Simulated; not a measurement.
Nudged elastic band, with input and output: Ta8N9 (part 2 of 3)

Continued. System: Ta8N9 (defect cell, 17 atoms in the cell). Method: DFT PBE, scalar-relativistic, plane waves, PAW; cutoff 420 eV, 5×5×5 k-mesh, Gaussian smearing of 0.1 eV. The structure derives from an entry of the Crystallography Open Database. The run did not end well. It belongs to a series of runs on one base structure; here: climbing-image band for the jump of N by 2.09 A. The run did not end well; see the last part.

Geometry of the input (Å; fractional positions):
```
0.0000  4.4173  -4.4173
4.4173  4.4173  0.0000
4.4173  0.0000  -4.4173
Ta 0.2009  0.7778  0.2507
Ta 0.2685  0.2213  0.2388
Ta 0.7217  0.7684  0.2513
Ta 0.7537  0.2230  0.2541
Ta 0.2777  0.7004  0.7509
Ta 0.2463  0.2641  0.7454
Ta 0.7641  0.7464  0.7238
Ta 0.7230  0.2536  0.7493
N  -0.0112  0.0092  0.5220
N  0.0090  0.4954  0.4392
N  0.4717  0.0048  0.5277
N  0.5094  0.4888  0.4599
N  0.0142  -0.0652  0.9808
N  -0.0047  0.5086  1.0368
N  0.5050  -0.0285  0.9757
N  0.4348  0.5136  1.0505
N  0.8664  0.3665  0.8736
```

### The program's output, continued
```
NEB image 1
SCF 43 converged in 9 iterations: F = -82923.949310 eV  dr2 = 2.25e-8
NEB image 2
SCF 44 converged in 8 iterations: F = -82922.809757 eV  dr2 = 1.54e-8
NEB image 3
SCF 45 converged in 9 iterations: F = -82923.270840 eV  dr2 = 3.59e-8
NEB image 4
SCF 46 converged in 8 iterations: F = -82922.624149 eV  dr2 = 5.35e-8
NEB image 5
SCF 47 converged in 9 iterations: F = -82923.741734 eV  dr2 = 1.64e-8
NEB iter   9: max|band force component| = 1.856e0 eV/Å  barrier→ = 1.6365 eV  barrier← = 1.6365 eV  Δτ_max = 0.1502 Å  (43 SCF iters)
NEB image 1
SCF 48 converged in 8 iterations: F = -82923.889827 eV  dr2 = 4.45e-8
NEB image 2
SCF 49 converged in 8 iterations: F = -82923.600411 eV  dr2 = 2.47e-8
NEB image 3
SCF 50 converged in 7 iterations: F = -82923.735628 eV  dr2 = 6.62e-8
NEB image 4
SCF 51 converged in 9 iterations: F = -82922.604429 eV  dr2 = 2.58e-8
NEB image 5
SCF 52 converged in 8 iterations: F = -82923.691389 eV  dr2 = 4.72e-8
NEB iter  10: max|band force component| = 4.447e0 eV/Å  barrier→ = 1.6562 eV  barrier← = 1.6562 eV  Δτ_max = 0.0764 Å  (40 SCF iters)
NEB image 1
SCF 53 converged in 8 iterations: F = -82923.949612 eV  dr2 = 5.58e-8
NEB image 2
SCF 54 converged in 7 iterations: F = -82924.111551 eV  dr2 = 7.95e-8
NEB image 3
SCF 55 converged in 8 iterations: F = -82924.224940 eV  dr2 = 8.23e-9
NEB image 4
SCF 56 converged in 7 iterations: F = -82923.032206 eV  dr2 = 7.29e-8
NEB image 5
SCF 57 converged in 8 iterations: F = -82923.626354 eV  dr2 = 4.71e-8
NEB iter  11: max|band force component| = 2.679e0 eV/Å  barrier→ = 1.2284 eV  barrier← = 1.2284 eV  Δτ_max = 0.1497 Å  (38 SCF iters)
NEB image 1
SCF 58 converged in 8 iterations: F = -82923.948966 eV  dr2 = 4.29e-8
NEB image 2
SCF 59 converged in 7 iterations: F = -82924.347768 eV  dr2 = 7.67e-8
NEB image 3
SCF 60 converged in 8 iterations: F = -82924.530056 eV  dr2 = 1.76e-8
NEB image 4
SCF 61 converged in 8 iterations: F = -82923.743263 eV  dr2 = 1.13e-8
NEB image 5
SCF 62 converged in 9 iterations: F = -82923.581913 eV  dr2 = 2.73e-8
NEB iter  12: max|band force component| = 2.428e0 eV/Å  barrier→ = 0.6787 eV  barrier← = 0.6787 eV  Δτ_max = 0.1505 Å  (40 SCF iters)
NEB image 1
SCF 63 converged in 8 iterations: F = -82923.992669 eV  dr2 = 4.99e-8
NEB image 2
SCF 64 converged in 7 iterations: F = -82924.286919 eV  dr2 = 2.96e-8
NEB image 3
SCF 65 converged in 7 iterations: F = -82924.597304 eV  dr2 = 1.76e-8
NEB image 4
SCF 66 converged in 8 iterations: F = -82924.276623 eV  dr2 = 2.22e-8
NEB image 5
SCF 67 converged in 9 iterations: F = -82923.731905 eV  dr2 = 1.79e-8
NEB iter  13: max|band force component| = 1.328e0 eV/Å  barrier→ = 0.5287 eV  barrier← = 0.5287 eV  Δτ_max = 0.0938 Å  (39 SCF iters)
NEB image 1
SCF 68 converged in 8 iterations: F = -82923.989179 eV  dr2 = 2.07e-8
NEB image 2
SCF 69 converged in 7 iterations: F = -82924.359874 eV  dr2 = 7.11e-9
NEB image 3
SCF 70 converged in 7 iterations: F = -82924.621803 eV  dr2 = 4.25e-8
NEB image 4
SCF 71 converged in 7 iterations: F = -82924.452060 eV  dr2 = 5.54e-8
NEB image 5
SCF 72 converged in 9 iterations: F = -82923.815179 eV  dr2 = 1.25e-8
NEB iter  14: max|band force component| = 6.052e-1 eV/Å  barrier→ = 0.4455 eV  barrier← = 0.4455 eV  Δτ_max = 0.1489 Å  (38 SCF iters)
NEB image 1
SCF 73 converged in 9 iterations: F = -82923.930716 eV  dr2 = 1.51e-8
NEB image 2
SCF 74 converged in 7 iterations: F = -82924.459755 eV  dr2 = 1.46e-8
NEB image 3
SCF 75 converged in 7 iterations: F = -82924.583999 eV  dr2 = 6.66e-8
NEB image 4
SCF 76 converged in 8 iterations: F = -82924.647436 eV  dr2 = 1.52e-8
NEB image 5
SCF 77 converged in 8 iterations: F = -82923.770111 eV  dr2 = 6.71e-8
NEB iter  15: max|band force component| = 1.031e0 eV/Å  barrier→ = 0.4905 eV  barrier← = 0.4905 eV  Δτ_max = 0.0755 Å  (39 SCF iters)
NEB image 1
SCF 78 converged in 8 iterations: F = -82923.883757 eV  dr2 = 1.96e-8
NEB image 2
SCF 79 converged in 7 iterations: F = -82924.566216 eV  dr2 = 8.29e-9
NEB image 3
SCF 80 converged in 7 iterations: F = -82924.545162 eV  dr2 = 2.62e-8
NEB image 4
SCF 81 converged in 7 iterations: F = -82924.630497 eV  dr2 = 5.61e-8
NEB image 5
SCF 82 converged in 9 iterations: F = -82923.826382 eV  dr2 = 2.87e-8
NEB iter  16: max|band force component| = 6.880e-1 eV/Å  barrier→ = 0.4343 eV  barrier← = 0.4343 eV  Δτ_max = 0.0736 Å  (38 SCF iters)
NEB image 1
SCF 83 converged in 8 iterations: F = -82923.967122 eV  dr2 = 9.65e-9
NEB image 2
SCF 84 converged in 6 iterations: F = -82924.482634 eV  dr2 = 6.36e-8
NEB image 3
SCF 85 converged in 7 iterations: F = -82924.618339 eV  dr2 = 1.80e-8
NEB image 4
SCF 86 converged in 7 iterations: F = -82924.513493 eV  dr2 = 3.03e-8
NEB image 5
SCF 87 converged in 8 iterations: F = -82923.939302 eV  dr2 = 7.03e-8
NEB iter  17: max|band force component| = 6.296e-1 eV/Å  barrier→ = 0.3213 eV  barrier← = 0.3213 eV  CI = image 5  Δτ_max = 0.1497 Å  (36 SCF iters)
NEB image 1
SCF 88 converged in 7 iterations: F = -82923.980670 eV  dr2 = 4.39e-8
NEB image 2
SCF 89 converged in 6 iterations: F = -82924.461074 eV  dr2 = 2.06e-8
NEB image 3
SCF 90 converged in 7 iterations: F = -82924.627287 eV  dr2 = 7.24e-9
NEB image 4
SCF 91 converged in 7 iterations: F = -82924.684181 eV  dr2 = 2.23e-8
NEB image 5
SCF 92 converged in 9 iterations: F = -82923.662538 eV  dr2 = 3.00e-8
NEB iter  18: max|band force component| = 1.563e0 eV/Å  barrier→ = 0.5981 eV  barrier← = 0.5981 eV  CI = image 5  Δτ_max = 0.1515 Å  (36 SCF iters)
NEB image 1
SCF 93 converged in 9 iterations: F = -82923.880159 eV  dr2 = 6.28e-8
NEB image 2
SCF 94 converged in 8 iterations: F = -82924.339568 eV  dr2 = 8.93e-9
NEB image 3
SCF 95 converged in 7 iterations: F = -82924.551352 eV  dr2 = 4.90e-8
NEB image 4
SCF 96 converged in 9 iterations: F = -82924.555238 eV  dr2 = 2.69e-8
NEB image 5
SCF 97 converged in 9 iterations: F = -82923.405161 eV  dr2 = 4.09e-8
NEB iter  19: max|band force component| = 1.476e0 eV/Å  barrier→ = 0.8555 eV  barrier← = 0.8555 eV  CI = image 5  Δτ_max = 0.1250 Å  (42 SCF iters)
NEB image 1
SCF 98 converged in 9 iterations: F = -82924.053900 eV  dr2 = 2.82e-8
NEB image 2
SCF 99 converged in 7 iterations: F = -82924.327118 eV  dr2 = 2.35e-8
NEB image 3
SCF 100 converged in 7 iterations: F = -82924.638227 eV  dr2 = 6.71e-8
NEB image 4
SCF 101 converged in 7 iterations: F = -82924.745301 eV  dr2 = 8.94e-8
NEB image 5
SCF 102 converged in 8 iterations: F = -82923.364569 eV  dr2 = 7.95e-8
NEB iter  20: max|band force component| = 7.645e-1 eV/Å  barrier→ = 0.8961 eV  barrier← = 0.8961 eV  CI = image 5  Δτ_max = 0.1477 Å  (38 SCF iters)
NEB image 1
SCF 103 converged in 7 iterations: F = -82924.061104 eV  dr2 = 8.55e-8
NEB image 2
SCF 104 converged in 6 iterations: F = -82924.329011 eV  dr2 = 2.08e-8
NEB image 3
SCF 105 converged in 6 iterations: F = -82924.640812 eV  dr2 = 9.68e-9
NEB image 4
SCF 106 converged in 8 iterations: F = -82924.623425 eV  dr2 = 6.82e-8
NEB image 5
SCF 107 converged in 9 iterations: F = -82923.286042 eV  dr2 = 6.89e-8
NEB iter  21: max|band force component| = 9.022e-1 eV/Å  barrier→ = 0.9746 eV  barrier← = 0.9746 eV  CI = image 5  Δτ_max = 0.0754 Å  (36 SCF iters)
NEB image 1
SCF 108 converged in 8 iterations: F = -82924.076211 eV  dr2 = 8.35e-8
NEB image 2
SCF 109 converged in 7 iterations: F = -82924.210685 eV  dr2 = 9.75e-8
NEB image 3
SCF 110 converged in 7 iterations: F = -82924.631735 eV  dr2 = 1.11e-8
NEB image 4
SCF 111 converged in 7 iterations: F = -82924.701064 eV  dr2 = 7.30e-8
NEB image 5
SCF 112 converged in 9 iterations: F = -82923.382084 eV  dr2 = 2.97e-8
NEB iter  22: max|band force component| = 3.578e-1 eV/Å  barrier→ = 0.8786 eV  barrier← = 0.8786 eV  CI = image 5  Δτ_max = 0.0516 Å  (38 SCF iters)
NEB image 1
SCF 113 converged in 8 iterations: F = -82924.083173 eV  dr2 = 4.46e-8
NEB image 2
SCF 114 converged in 7 iterations: F = -82924.274679 eV  dr2 = 2.71e-8
NEB image 3
SCF 115 converged in 7 iterations: F = -82924.645462 eV  dr2 = 1.10e-8
NEB image 4
SCF 116 converged in 8 iterations: F = -82924.752804 eV  dr2 = 2.46e-8
NEB image 5
SCF 117 converged in 8 iterations: F = -82923.420727 eV  dr2 = 3.17e-8
NEB iter  23: max|band force component| = 3.202e-1 eV/Å  barrier→ = 0.8399 eV  barrier← = 0.8399 eV  CI = image 5  Δτ_max = 0.0788 Å  (38 SCF iters)
NEB image 1
SCF 118 converged in 7 iterations: F = -82924.062043 eV  dr2 = 2.36e-8
NEB image 2
SCF 119 converged in 6 iterations: F = -82924.333663 eV  dr2 = 1.50e-8
NEB image 3
SCF 120 converged in 7 iterations: F = -82924.640821 eV  dr2 = 1.09e-8
NEB image 4
SCF 121 converged in 7 iterations: F = -82924.743775 eV  dr2 = 2.37e-8
NEB image 5
SCF 122 converged in 9 iterations: F = -82923.460276 eV  dr2 = 1.25e-8
NEB iter  24: max|band force component| = 3.010e-1 eV/Å  barrier→ = 0.8004 eV  barrier← = 0.8004 eV  CI = image 5  Δτ_max = 0.0637 Å  (36 SCF iters)
NEB image 1
SCF 123 converged in 8 iterations: F = -82924.054505 eV  dr2 = 3.78e-8
NEB image 2
SCF 124 converged in 6 iterations: F = -82924.284739 eV  dr2 = 5.42e-8
NEB image 3
SCF 125 converged in 6 iterations: F = -82924.643056 eV  dr2 = 3.51e-8
NEB image 4
SCF 126 converged in 7 iterations: F = -82924.757317 eV  dr2 = 9.30e-9
NEB image 5
SCF 127 converged in 8 iterations: F = -82923.474936 eV  dr2 = 2.30e-8
NEB iter  25: max|band force component| = 3.140e-1 eV/Å  barrier→ = 0.7857 eV  barrier← = 0.7857 eV  CI = image 5  Δτ_max = 0.0315 Å  (35 SCF iters)
NEB image 1
SCF 128 converged in 8 iterations: F = -82924.061013 eV  dr2 = 1.20e-8
NEB image 2
SCF 129 converged in 6 iterations: F = -82924.332578 eV  dr2 = 1.85e-8
NEB image 3
SCF 130 converged in 6 iterations: F = -82924.642453 eV  dr2 = 6.43e-9
NEB image 4
SCF 131 converged in 6 iterations: F = -82924.764200 eV  dr2 = 2.64e-8
NEB image 5
SCF 132 converged in 8 iterations: F = -82923.481055 eV  dr2 = 6.79e-9
NEB iter  26: max|band force component| = 1.135e-1 eV/Å  barrier→ = 0.7796 eV  barrier← = 0.7796 eV  CI = image 5  Δτ_max = 0.0149 Å  (34 SCF iters)
NEB image 1
SCF 133 converged in 7 iterations: F = -82924.067056 eV  dr2 = 2.30e-8
NEB image 2
SCF 134 converged in 6 iterations: F = -82924.319674 eV  dr2 = 5.81e-9
NEB image 3
SCF 135 converged in 6 iterations: F = -82924.643270 eV  dr2 = 7.01e-9
NEB image 4
SCF 136 converged in 6 iterations: F = -82924.772559 eV  dr2 = 1.91e-8
NEB image 5
SCF 137 converged in 7 iterations: F = -82923.483719 eV  dr2 = 4.17e-8
NEB iter  27: max|band force component| = 7.332e-2 eV/Å  barrier→ = 0.7769 eV  barrier← = 0.7769 eV  CI = image 5  Δτ_max = 0.0632 Å  (32 SCF iters)
NEB image 1
SCF 138 converged in 7 iterations: F = -82924.086026 eV  dr2 = 4.09e-8
NEB image 2
SCF 139 converged in 6 iterations: F = -82924.266598 eV  dr2 = 2.52e-8
NEB image 3
SCF 140 converged in 7 iterations: F = -82924.642221 eV  dr2 = 1.68e-8
NEB image 4
SCF 141 converged in 8 iterations: F = -82924.750172 eV  dr2 = 7.02e-8
NEB image 5
SCF 142 converged in 7 iterations: F = -82923.484505 eV  dr2 = 1.53e-8
NEB iter  28: max|band force component| = 6.243e-1 eV/Å  barrier→ = 0.7761 eV  barrier← = 0.7761 eV  CI = image 5  Δτ_max = 0.0318 Å  (35 SCF iters)
NEB image 1
SCF 143 converged in 6 iterations: F = -82924.080700 eV  dr2 = 3.69e-8
NEB image 2
SCF 144 converged in 6 iterations: F = -82924.284944 eV  dr2 = 2.33e-9
NEB image 3
SCF 145 converged in 6 iterations: F = -82924.644910 eV  dr2 = 6.93e-8
NEB image 4
SCF 146 converged in 7 iterations: F = -82924.783920 eV  dr2 = 3.24e-8
NEB image 5
SCF 147 converged in 6 iterations: F = -82923.484897 eV  dr2 = 3.24e-8
NEB iter  29: max|band force component| = 1.617e-1 eV/Å  barrier→ = 0.7758 eV  barrier← = 0.7758 eV  CI = image 5  Δτ_max = 0.0633 Å  (31 SCF iters)
NEB image 1
SCF 148 converged in 8 iterations: F = -82924.056634 eV  dr2 = 4.56e-8
NEB image 2
SCF 149 converged in 6 iterations: F = -82924.300670 eV  dr2 = 7.64e-8
NEB image 3
SCF 150 converged in 7 iterations: F = -82924.637841 eV  dr2 = 1.81e-8
NEB image 4
SCF 151 converged in 7 iterations: F = -82924.746581 eV  dr2 = 6.20e-8
NEB image 5
SCF 152 converged in 6 iterations: F = -82923.485073 eV  dr2 = 4.56e-8
NEB iter  30: max|band force component| = 4.754e-1 eV/Å  barrier→ = 0.7756 eV  barrier← = 0.7756 eV  CI = image 5  Δτ_max = 0.0316 Å  (34 SCF iters)
NEB image 1
SCF 153 converged in 8 iterations: F = -82924.073231 eV  dr2 = 2.05e-8
NEB image 2
SCF 154 converged in 6 iterations: F = -82924.303505 eV  dr2 = 2.39e-8
NEB image 3
SCF 155 converged in 6 iterations: F = -82924.643724 eV  dr2 = 4.32e-8
NEB image 4
SCF 156 converged in 7 iterations: F = -82924.772203 eV  dr2 = 1.77e-8
NEB image 5
SCF 157 converged in 5 iterations: F = -82923.485131 eV  dr2 = 5.30e-8
NEB iter  31: max|band force component| = 7.226e-2 eV/Å  barrier→ = 0.7755 eV  barrier← = 0.7755 eV  CI = image 5  Δτ_max = 0.0159 Å  (32 SCF iters)
NEB image 1
preconditioner: auto → Kerker (q_TF=auto, 2.663 Å⁻¹)  [metal: Δε(μ)=0.010 eV  Ē_g=9.773 eV  σ=0.100 eV  W_gap=0.05  n_scr=58 (ndim 8)  ℏωp=26.1 eV  f_vac=0.000  D(μ)=5.52/eV (n_scr^D=50)]
SCF 158 converged in 7 iterations: F = -82924.076055 eV  dr2 = 1.42e-8
NEB image 2
preconditioner: auto → Kerker (q_TF=auto, 2.663 Å⁻¹)  [metal: Δε(μ)=0.021 eV  Ē_g=9.934 eV  σ=0.100 eV  W_gap=0.12  n_scr=58 (ndim 8)  ℏωp=26.1 eV  f_vac=0.000  D(μ)=5.58/eV (n_scr^D=50)]
SCF 159 converged in 6 iterations: F = -82924.296415 eV  dr2 = 2.62e-9
NEB image 3
preconditioner: auto → Kerker (q_TF=auto, 2.663 Å⁻¹)  [metal: Δε(μ)=0.006 eV  Ē_g=10.027 eV  σ=0.100 eV  W_gap=0.03  n_scr=58 (ndim 8)  ℏωp=26.1 eV  f_vac=0.000  D(μ)=4.13/eV (n_scr^D=26)]
SCF 160 converged in 6 iterations: F = -82924.644237 eV  dr2 = 1.40e-8
NEB image 4
preconditioner: auto → Kerker (q_TF=auto, 2.663 Å⁻¹)  [metal: Δε(μ)=0.019 eV  Ē_g=9.958 eV  σ=0.100 eV  W_gap=0.11  n_scr=58 (ndim 8)  ℏωp=26.1 eV  f_vac=0.000  D(μ)=4.30/eV (n_scr^D=26)]
SCF 161 converged in 6 iterations: F = -82924.774895 eV  dr2 = 1.33e-8
NEB image 5
iter 1 solved again at ethr=2.10e-7 eV; its pass at ethr=3.10e-3 eV (dr2=3.13e-4 eV) is discarded
SCF iter   1: F=—  HF=-82923.485066 eV  |F-HF|=—  |Δ(HF+E_count)|=         —  Δρ=3.45e-4  dr2=2.97e-4  ethr=2.10e-7  ⟨swp⟩=2.0  Hψ=22614  notcnv=0
preconditioner: auto → Kerker (q_TF=auto, 2.663 Å⁻¹)  [metal: Δε(μ)=0.003 eV  Ē_g=9.766 eV  σ=0.100 eV  W_gap=0.02  n_scr=58 (ndim 8)  ℏωp=26.1 eV  f_vac=0.000  D(μ)=5.77/eV (n_scr^D=50)]
SCF iter   2: F=—  HF=-82923.485023 eV  |F-HF|=—  |Δ(HF+E_count)|=   4.29e-5  Δρ=1.88e-4  dr2=9.03e-5  ethr=1.99e-7  ⟨swp⟩=1.0  Hψ=5796  notcnv=0
SCF iter   3: F=—  HF=-82923.485208 eV  |F-HF|=—  |Δ(HF+E_count)|=   1.84e-4  Δρ=7.53e-5  dr2=1.93e-5  ethr=6.06e-8  ⟨swp⟩=2.1  Hψ=7869  notcnv=0
SCF iter   4: F=—  HF=-82923.485204 eV  |F-HF|=—  |Δ(HF+E_count)|=   3.69e-6  Δρ=2.20e-5  dr2=1.31e-6  ethr=1.30e-8  ⟨swp⟩=2.0  Hψ=8330  notcnv=0
SCF iter   5: F=—  HF=-82923.485204 eV  |F-HF|=—  |Δ(HF+E_count)|=   2.64e-7  Δρ=9.56e-6  dr2=1.69e-7  ethr=8.78e-10  ⟨swp⟩=2.0  Hψ=8144  notcnv=0
SCF iter   6: F=-82923.485204 eV  HF=-82923.485204 eV  |F-HF|=2.45e-8  |Δ(HF+E_count)|=   2.86e-8  Δρ=3.38e-6  dr2=2.97e-8  ethr=6.71e-11  ⟨swp⟩=4.0  Hψ=18167  notcnv=0
SCF 162 converged in 6 iterations: F = -82923.485204 eV  dr2 = 2.97e-8
NEB iter  32: max|band force component| = 5.874e-2 eV/Å  barrier→ = 0.7754 eV  barrier← = 0.7754 eV  CI = image 5  Δτ_max = 0.0090 Å  (31 SCF iters)
```

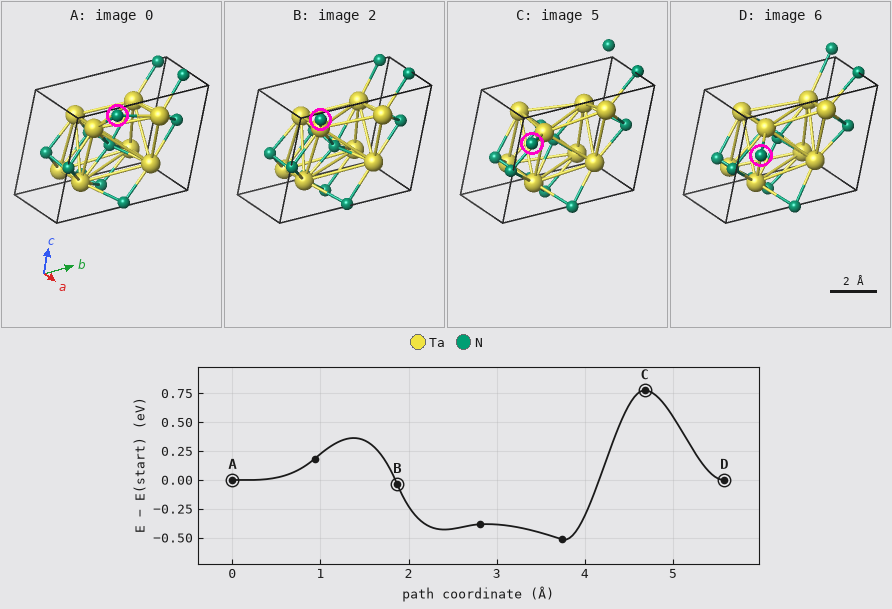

Figure 1. Images of the last band (counted from 0; ball-and-stick, reduced simulation cell, seen slightly off an axis), with the moving atom and its periodic copies ringed, above the energy along the path; the line is a cubic interpolation that uses the forces. The highest image is number 5, 0.775 eV above the start and 0.775 eV above the end (the climbing image); start and end have the same energy. A further maximum stands at image 1, 0.185 eV from the start. The path is 5.58 Å long, and N17 moves most (2.09 Å). The band had not converged after 32 iterations.

```
Step cancelled. What follows is not a result of the run: it is the report of the last solve that finished, which converged after 6 SCF iterations.
Free energy (F): -82923.485204 eV
Harris-Foulkes:  -82923.485204 eV  (|F-HF|=2.45e-8)
Internal energy: -82923.456348 eV  (E = F + TS)
E sigma→0 (E₀):  -82923.470776 eV
Entropy (-TS):   -0.028856 eV (-1.697 meV/atom)
Fermi energy:    21.327521 eV
--- Per-component energies (eV) ---
  E_band       = -275.031361
  E_kinetic    = 4163.962782
  E_local      = -4812.446327  (includes V_loc(G=0)·N_el)
  E_nonlocal   = 535.291327
  E_hartree    = 1635.580325
  E_xc         = -2308.493528
  E_vxc        = -2347.214789  (∫ρ·V_xc dr)
  E_paw        = -68325.982013  (= ΣΔE_a)
  E_vpaw       = -1085.786738  (= ΣTr[D̂ρ^β])
  E_aug_tail   = 0.002021  (compensation charges beyond the density's cutoff)
  E_ewald      = -13811.370935
  E_smearing   = -0.028856  (= −TS)
  E_closure    = 0.000000  (closes the sum)
  Σ components = -82923.485204   (vs F -82923.485204, Δ=0.00e0)
--- Forces (eV/Å), atoms counted from 1 ---
  atom   1  Ta     0.00438460    -0.00563777     0.00355631
  atom   2  Ta    -0.00100854     0.00058580     0.00013516
  atom   3  Ta     0.00185977     0.00412003     0.00042014
  atom   4  Ta    -0.00483643    -0.00465074    -0.00526092
  atom   5  Ta     0.00583159     0.00087016    -0.00504165
  atom   6  Ta    -0.00150443    -0.00210655     0.00005762
  atom   7  Ta     0.00092673     0.00626378     0.00453273
  atom   8  Ta    -0.01013299    -0.00284257    -0.00503254
  atom   9  N      0.00133839     0.00034567     0.00408505
  atom  10  N     -0.00076289    -0.00183452    -0.00149065
  atom  11  N      0.00085881    -0.00236788    -0.00094290
  atom  12  N      0.00272565     0.00134599     0.00352431
  atom  13  N      0.00130776     0.00113251    -0.00343932
  atom  14  N      0.00127682     0.00161304     0.00200924
  atom  15  N     -0.00179749     0.00151732    -0.00009426
  atom  16  N      0.00090544    -0.00222490    -0.00402019
  atom  17  N     -0.00140266     0.00387779     0.00705861
  max |Σ_I F_I| component: 5.67e-5 eV/Å
```

The PBE path search behind this (17 atoms in its input) was stopped at its time limit after 55 min of wall time on 4 threads of Intel Xeon Platinum 8488C (Sapphire Rapids), with a peak memory of 3.6 GiB. Launch command: `dft run input.yaml --threads 4 --pin off --max-ram 10240MiB --backend cpu --events-out ev --progress --plain --runs-dir out`. The host was shared with other jobs. The program was a development build.
